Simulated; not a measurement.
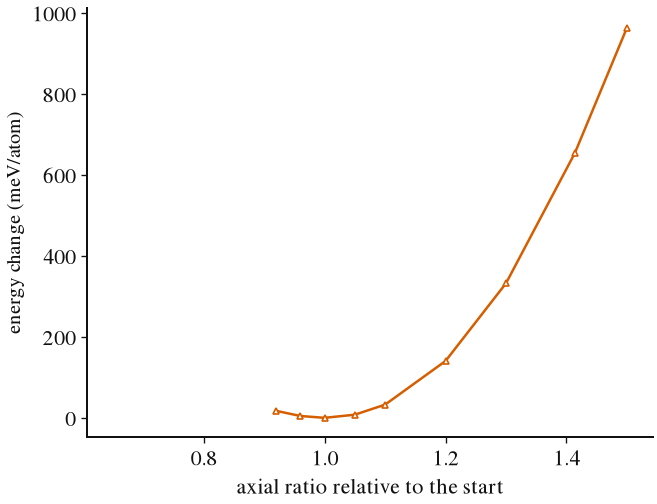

Plotted: energy change against relative axial ratio for AlN, space group F-43m (No. 216).

Structure:
```
CELL_PARAMETERS angstrom
0.00000 2.18399 2.18399
2.18399 0.00000 2.18399
2.18399 2.18399 0.00000
ATOMIC_POSITIONS crystal
Al 0.00000 0.00000 0.00000
N 0.75000 0.75000 0.75000
```

How it was computed, with an electronic-structure code: deformation of a crystal at fixed volume, lengths along the axis scaled against those across it, fractional coordinates fixed, by plane-wave density functional theory with PAW datasets, free energies less that of the undisturbed cell; scalar-relativistic. Level: LDA, no spin polarisation.

- wave cutoff: 420 eV
- k mesh: 10×10×10
- occupations: Gaussian
- smearing width: 0.05 eV
- k shift: (0, 0, 0) (mesh steps)
- start: as given
- path: tetragonal
- axis direction: (0, 0, 1) (Cartesian unit vector)

The points at relative axial ratio 0.650, 0.707, 0.780 and 0.850 are left out of the plot. What values does the calculation give there?

| axial ratio relative to the start | energy change (meV/atom) |
| --- | --- |
| 0.650 | 313 |
| 0.707 | 205 |
| 0.780 | 114 |
| 0.850 | 56 |

Limits of the calculation: gap closes along the scan on a mesh chosen for the insulator; reference crystal is not relaxed.

Timing: 13 of the runs behind this (LDA single point; inputs of 2 atoms) took 1.3 to 2.3 s of wall time each (median 1.6 s), on one thread of Arm Neoverse V2. Launch command: `dft run input.yaml --threads 1 --pin off --max-ram 2560MiB --backend cpu --events-out ev --progress --plain --runs-dir out`. The hosts were shared with other jobs. The program was a development build.
